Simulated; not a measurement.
**Band-structure calculation of SnPt3 (part 2 of 2)**

Continued. System: SnPt3 (Pm-3m, 4 atoms in the cell). Method: DFT, LDA, PAW with the program's default frozen-core files, scalar-relativistic, no spin polarisation; cutoff 420 eV, 8×8×8 k-mesh, Fermi–Dirac smearing of 0.05 eV. The structure derives from an entry of the Crystallography Open Database. It belongs to a series of runs on one base structure; here: PAW files in place of LAPW.

Geometry of the input (Å; fractional positions):
```
4.0000  0.0000  0.0000
0.0000  4.0000  0.0000
0.0000  0.0000  4.0000
Sn 0.0000  0.0000  0.0000
Pt 0.0000  0.5000  0.5000
Pt 0.5000  0.0000  0.5000
Pt 0.5000  0.5000  0.0000
```

**File dos.tsv, continued**
```
-12.800000	0.000000e0	3.400000e1
-12.600000	0.000000e0	3.400000e1
-12.400000	0.000000e0	3.400000e1
-12.200000	0.000000e0	3.400000e1
-12.000000	3.240093e-2	3.400068e1
-11.800000	1.615376e-1	3.402063e1
-11.600000	2.112488e-1	3.405834e1
-11.400000	2.885655e-1	3.410787e1
-11.200000	3.412902e-1	3.417196e1
-11.000000	3.941630e-1	3.424492e1
-10.800000	4.553991e-1	3.432981e1
-10.600000	5.356094e-1	3.442787e1
-10.400000	6.762215e-1	3.454766e1
-10.200000	8.485455e-1	3.469940e1
-10.000000	1.068257e0	3.489021e1
-9.800000	1.203198e0	3.511957e1
-9.600000	2.049960e0	3.539945e1
-9.400000	1.375810e0	3.584228e1
-9.200000	3.459543e-1	3.597942e1
-9.000000	1.183859e-2	3.600000e1
-8.800000	0.000000e0	3.600000e1
-8.600000	2.381643e-6	3.600000e1
-8.400000	3.694859e-2	3.600104e1
-8.200000	1.794231e-1	3.602165e1
-8.000000	3.420712e-1	3.607288e1
-7.800000	5.605701e-1	3.616108e1
-7.600000	9.042180e-1	3.630396e1
-7.400000	1.645654e0	3.653176e1
-7.200000	2.892347e0	3.704773e1
-7.000000	2.249843e0	3.752669e1
-6.800000	1.566712e0	3.795146e1
-6.600000	1.957313e0	3.825661e1
-6.400000	2.203432e0	3.868402e1
-6.200000	3.079788e0	3.914567e1
-6.000000	2.307807e0	3.981483e1
-5.800000	1.801161e0	4.011028e1
-5.600000	7.325247e0	4.100768e1
-5.400000	7.271013e0	4.260285e1
-5.200000	6.407992e0	4.401703e1
-5.000000	4.528959e0	4.497544e1
-4.800000	5.477192e0	4.601784e1
-4.600000	4.931633e0	4.702262e1
-4.400000	3.777373e0	4.785204e1
-4.200000	5.209320e0	4.884933e1
-4.000000	7.172938e0	5.001216e1
-3.800000	5.629582e0	5.131348e1
-3.600000	5.004020e0	5.248846e1
-3.400000	3.085212e0	5.320512e1
-3.200000	2.575786e0	5.378409e1
-3.000000	2.598512e0	5.424648e1
-2.800000	5.084297e0	5.502262e1
-2.600000	5.012465e0	5.605854e1
-2.400000	9.643132e0	5.732661e1
-2.200000	8.190231e0	5.929779e1
-2.000000	6.853547e0	6.088047e1
-1.800000	6.671855e0	6.225103e1
-1.600000	4.792461e0	6.325265e1
-1.400000	5.628233e0	6.435567e1
-1.200000	4.810101e0	6.543174e1
-1.000000	1.979951e0	6.613560e1
-0.800000	1.449550e0	6.641534e1
-0.600000	2.381967e0	6.678382e1
-0.400000	2.399360e0	6.731391e1
-0.200000	1.704497e0	6.769696e1
0.000000	1.137117e0	6.799843e1
0.200000	4.826508e-1	6.814092e1
0.400000	7.249641e-1	6.824837e1
0.600000	1.185283e0	6.843704e1
0.800000	2.826843e0	6.874132e1
1.000000	4.240954e0	6.966700e1
1.200000	2.323140e0	7.023905e1
1.400000	1.822726e0	7.063536e1
1.600000	1.349981e0	7.095135e1
1.800000	1.316451e0	7.121347e1
2.000000	1.448476e0	7.149018e1
2.200000	1.356467e0	7.177521e1
2.400000	1.099091e0	7.202485e1
2.600000	1.029756e0	7.222790e1
2.800000	9.915571e-1	7.243187e1
3.000000	1.151759e0	7.264059e1
3.200000	1.441122e0	7.289976e1
3.400000	1.456670e0	7.319915e1
3.600000	1.429926e0	7.347628e1
3.800000	1.463435e0	7.377900e1
4.000000	1.256826e0	7.405233e1
4.200000	1.111375e0	7.428372e1
4.400000	1.120359e0	7.450523e1
4.600000	1.240939e0	7.473734e1
4.800000	1.467080e0	7.501785e1
5.000000	1.349990e0	7.529621e1
5.200000	1.308725e0	7.556132e1
5.400000	1.381060e0	7.582487e1
5.600000	1.465534e0	7.611574e1
5.800000	1.317771e0	7.639770e1
6.000000	1.171904e0	7.664232e1
6.200000	1.367003e0	7.689344e1
6.400000	1.692858e0	7.719008e1
6.600000	2.128573e0	7.757464e1
6.800000	1.523690e0	7.797783e1
7.000000	1.102829e0	7.820176e1
7.200000	1.311063e0	7.844509e1
7.400000	1.770309e0	7.875025e1
7.600000	2.189619e0	7.914771e1
7.800000	2.291037e0	7.961299e1
8.000000	1.663564e0	8.002075e1
```

**File populations.tsv**
```
# site	symbol	l	j	q
# orbitals = lowdin
# n_electrons = 68.000000
# spilling = 0.007087
0	Sn	0_5S	-	1.467332
0	Sn	1_5P	-	2.536133
0	Sn	2_4D	-	9.995272
1	Pt	0_5S	-	1.975099
1	Pt	0_6S	-	0.812999
1	Pt	1_5P	-	5.993889
1	Pt	2_5D	-	9.057800
2	Pt	0_5S	-	1.975099
2	Pt	0_6S	-	0.812999
2	Pt	1_5P	-	5.993889
2	Pt	2_5D	-	9.057800
3	Pt	0_5S	-	1.975099
3	Pt	0_6S	-	0.812999
3	Pt	1_5P	-	5.993889
3	Pt	2_5D	-	9.057800
```

**File rho_z.tsv**
```
# z_ang	rho[e/angstrom^3]
# format = dft-planar-average/11
# lattice	4.000000000	0.000000000	0.000000000
# lattice	0.000000000	4.000000000	0.000000000
# lattice	0.000000000	0.000000000	4.000000000
# sites	4
# site	50	0.000000000	0.000000000	0.000000000
# site	78	0.000000000	2.000000000	2.000000000
# site	78	2.000000000	0.000000000	2.000000000
# site	78	2.000000000	2.000000000	0.000000000
0.000000	1.816963e0
0.148148	1.695701e0
0.296296	1.389803e0
0.444444	1.022675e0
0.592593	7.041235e-1
0.740741	4.921828e-1
0.888889	3.955995e-1
1.037037	3.934765e-1
1.185185	4.839596e-1
1.333333	6.974447e-1
1.481481	1.030403e0
1.629630	1.417355e0
1.777778	1.757116e0
1.925926	1.955430e0
2.074074	1.955430e0
2.222222	1.757116e0
2.370370	1.417355e0
2.518519	1.030403e0
2.666667	6.974447e-1
2.814815	4.839596e-1
2.962963	3.934765e-1
3.111111	3.955995e-1
3.259259	4.921828e-1
3.407407	7.041235e-1
3.555556	1.022675e0
3.703704	1.389803e0
3.851852	1.695701e0
```

**File v_z.tsv**
```
# z_ang	v_es[eV]	v_tot[eV]
# format = dft-planar-average/11
# xc	lda
# density_cutoff_ev	1680
# datasets	Sn=:simpson_from_first_knot:soft:shift=-1220914	Pt=:simpson_from_first_knot:soft:shift=-1952590
# lattice	4.000000000	0.000000000	0.000000000
# lattice	0.000000000	4.000000000	0.000000000
# lattice	0.000000000	0.000000000	4.000000000
# sites	4
# site	50	0.000000000	0.000000000	0.000000000
# site	78	0.000000000	2.000000000	2.000000000
# site	78	2.000000000	0.000000000	2.000000000
# site	78	2.000000000	2.000000000	0.000000000
0.000000	9.654691e0	-6.146362e0
0.148148	9.796841e0	-5.759351e0
0.296296	1.032636e1	-4.551663e0
0.444444	1.146657e1	-2.466262e0
0.592593	1.332503e1	3.652840e-1
0.740741	1.563676e1	3.447075e0
0.888889	1.764272e1	5.865564e0
1.037037	1.832194e1	6.542215e0
1.185185	1.693563e1	4.758635e0
1.333333	1.379691e1	9.079756e-1
1.481481	9.911314e0	-3.871063e0
1.629630	6.225729e0	-8.446584e0
1.777778	3.412881e0	-1.195163e1
1.925926	1.897080e0	-1.383452e1
2.074074	1.897080e0	-1.383452e1
2.222222	3.412881e0	-1.195163e1
2.370370	6.225729e0	-8.446584e0
2.518519	9.911314e0	-3.871063e0
2.666667	1.379691e1	9.079756e-1
2.814815	1.693563e1	4.758635e0
2.962963	1.832194e1	6.542215e0
3.111111	1.764272e1	5.865564e0
3.259259	1.563676e1	3.447075e0
3.407407	1.332503e1	3.652840e-1
3.555556	1.146657e1	-2.466262e0
3.703704	1.032636e1	-4.551663e0
3.851852	9.796841e0	-5.759351e0
```

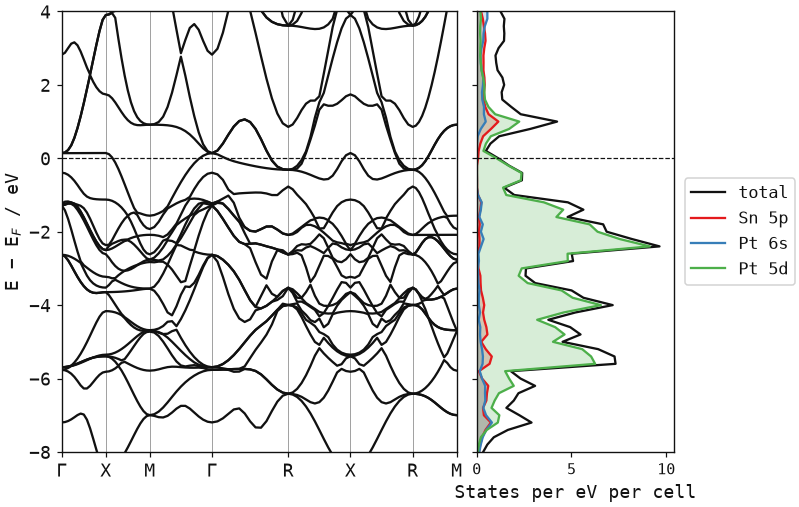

Fig. 1: Band structure along Γ–X–M–Γ–R–X–R–M and density of states (projected on Löwdin-orthogonalised atomic shells), with energies from the Fermi level. Bands cross the Fermi level: a metal at this level of theory.

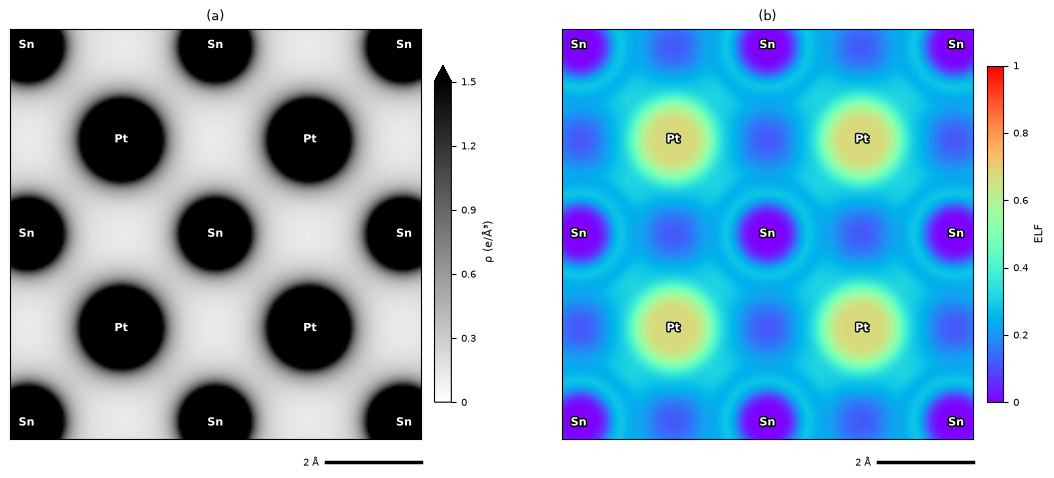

Fig. 2: (a) valence charge density (pseudo); (b) ELF on the (001) plane of the conventional cell. Atoms in the plane: Sn and Pt. Sn–Pt (2.83 Å): the density is about 0.32 e/Å³ at the midpoint; the ELF is about 0.30 at the midpoint (no shared electron pair). Away from the nuclei the density in this plane falls to 0.13 e/Å³ at its lowest. The strong features right at Pt lie inside the PAW spheres (semicore, d or f shells) and say nothing about bonding. The fields are those of the smooth PAW valence density.

A run of the calculation behind this (4 atoms in its input) took 31 s of wall time on one thread of Arm Neoverse V1, with a peak memory of 0.44 GiB. The command was `dft run input.yaml --threads 1 --pin off --max-ram 4096MiB --backend cpu --events-out ev --progress --plain --runs-dir out`. The host was shared, and the program was a development build.
